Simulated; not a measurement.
# Calculations on ZnNi

### Relaxation

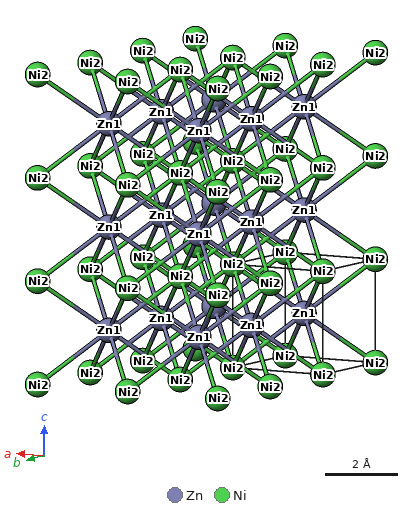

Starting structure of solid ZnNi (set up in Pm-3m) (coarse preliminary run). The picture is a ball-and-stick view of the cell of the calculation, repeated 2 × 3 × 3 with one cell outlined, seen from a free direction.

These are results of an electronic-structure code, DFT r2SCAN, scalar-relativistic, plane waves, PAW, not measurements.

Input
```yaml
crystal:
  lattice:
    - [2.9083, 0.0, 0.0]
    - [0.0, 2.9083, 0.0]
    - [0.0, 0.0, 2.9083]
  atoms:
    - { symbol: Zn, position: [0.5, 0.5, 0.5] }
    - { symbol: Ni, position: [0.0, 0.0, 0.0], spin: 0.29 }
basis:
  ecutwfc: 500
kpoints:
  mp_grid: { grid: [8, 8, 8] }
hamiltonian:
  xc: r2scan
scf:
  occupations: { method: gaussian, width: 0.1 }
output:
  forces: true
  stress: true
  eigenvalues: true
  populations: true
magnetization:
  spin_polarized: true
relax:
  adjacent_minimum: "off"
  f_tol: 0.05
  max_steps: 80
  cell: { stress_tol: 0.5 }
```

Launched with:
```bash
dft run input.yaml --threads 1 --pin off --max-ram 2560MiB --backend cpu --events-out ev --progress --plain --runs-dir out
```

What does the optimiser find from here?

Answer. After 3 accepted moves (4 points after the start) the energy has fallen by 21.9 meV per atom. All forces vanish by symmetry, so only the cell relaxes. The pressure goes from −9.00 to −0.07 GPa. The SCF was repeated once at an unchanged geometry on a basis and grid sized afresh for the cell, which shifted the energy by 0.4 meV per atom at most. The atoms keep their places relative to the cell (all moves are under 0.005 Å). Cell: a = b = c 2.908 → 2.850 Å (−2.0 %). Volume −5.9 %. Among the contacts that change: Zn1–Ni2 2.519 → 2.468 Å. The space group stays Pm-3m (No. 221). Cost: 36 s on 1 thread of Arm Neoverse V2 (shared host), peak memory 0.4 GiB.

After the run, drawn alike:

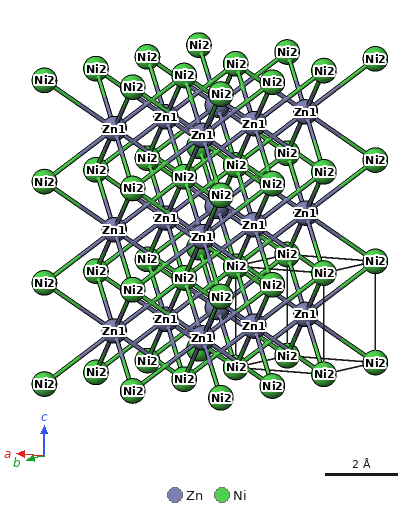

### A change

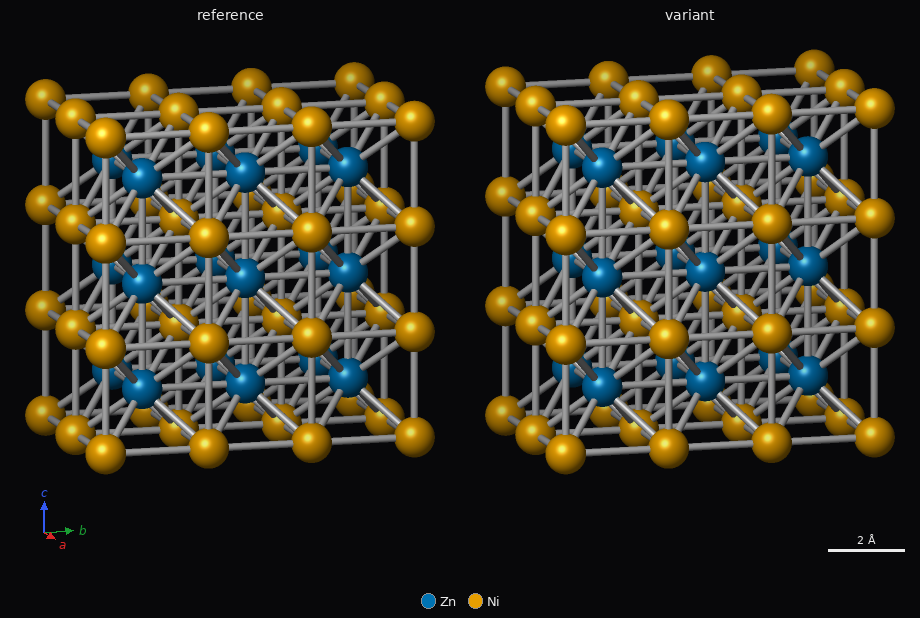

Left: a crystal of ZnNi (set up in Pm-3m). Right: the same structure after one change, at the same scale. Style: ball-and-stick. Shown: the cell of the calculation, repeated 2 × 3 × 3 with one cell outlined, slightly off an axis.

Level of theory: DFT r2SCAN, scalar-relativistic, plane waves, PAW. Settings: plane-wave cutoff 500 eV; k-point mesh 18 × 18 × 18; occupations gaussian; smearing width 0.1 eV; collinear spin.

**What was changed?**

Strain along c alone, +4.0 %, is applied. Symmetry leaves the atoms no freedom, so this is a single point.

**What does the change do?**

It costs 9.4 meV per atom. Pressure: 0.0 GPa before, −6.1 GPa after. The principal stresses (compression positive) are −5.6 GPa along c and −6.4 GPa across it. All forces vanish by symmetry. The absolute magnetisation per cell goes from 0.23 to 0.14 μB (net moment 0.19 and 0.11 μB). Some distances before and after: Zn–Zn 2.850 → 2.850 to 2.964 Å, Ni–Ni 2.850 → 2.850 to 2.964 Å, Ni–Zn 2.468 → 2.501 Å. The space group (tolerance 0.01 Å) goes from Pm-3m (No. 221) to P4/mmm (No. 123).

### Series

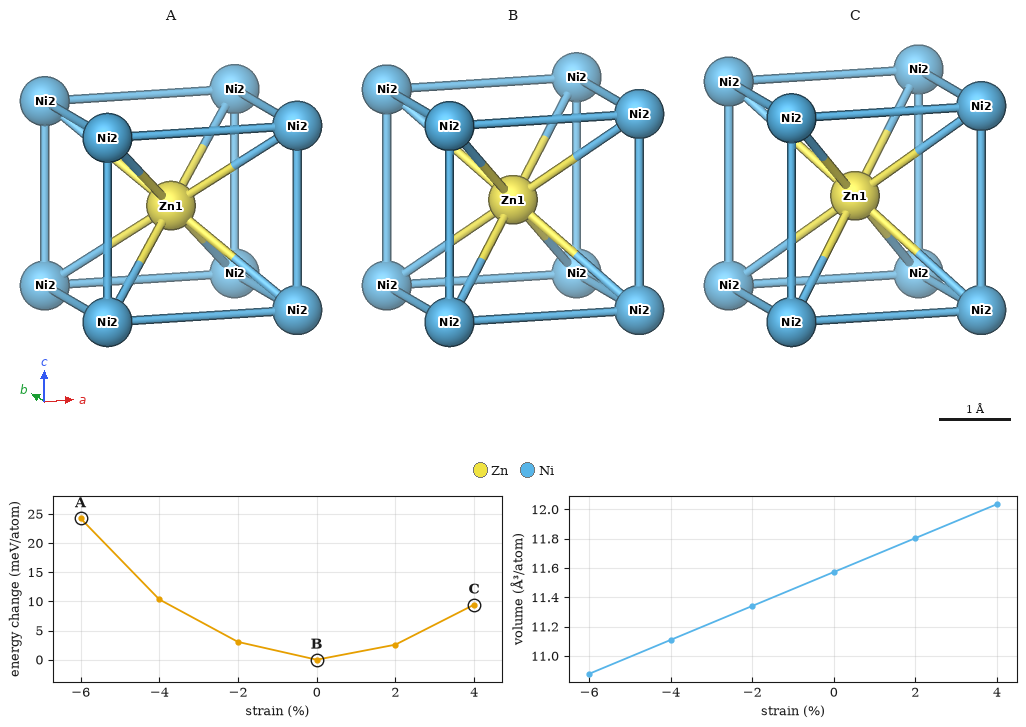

Members of a series of calculations on solid ZnNi (set up in Pm-3m), marked on the first curve. A ball-and-stick model of the cell of the calculation, seen slightly off an axis.

The calculation used DFT r2SCAN, scalar-relativistic, plane waves, PAW. (plane-wave cutoff 500 eV; k-point mesh 18 × 18 × 18; occupations gaussian; smearing width 0.1 eV; collinear spin)

> Which kind of strain is it, and how does the structure respond?

Strain along c alone, the other axes held, atoms relaxed. A (strain −6.0 %): energy change 24.2 meV/atom, volume 10.88 Å³ per atom. B (strain 0.0 %): energy change 0.0 meV/atom, volume 11.57 Å³ per atom. C (strain 4.0 %): energy change 9.4 meV/atom, volume 12.04 Å³ per atom. The rest compares A with C. The volume changes by +10.6 %, with a = b unchanged at 2.850 Å, c 2.679 → 2.964 Å (+10.6 %). Near-neighbour distances before and after: Zn–Zn 2.679 → 2.964 Å, Ni–Ni 2.679 → 2.964 Å, Ni–Zn 2.420 → 2.501 Å.
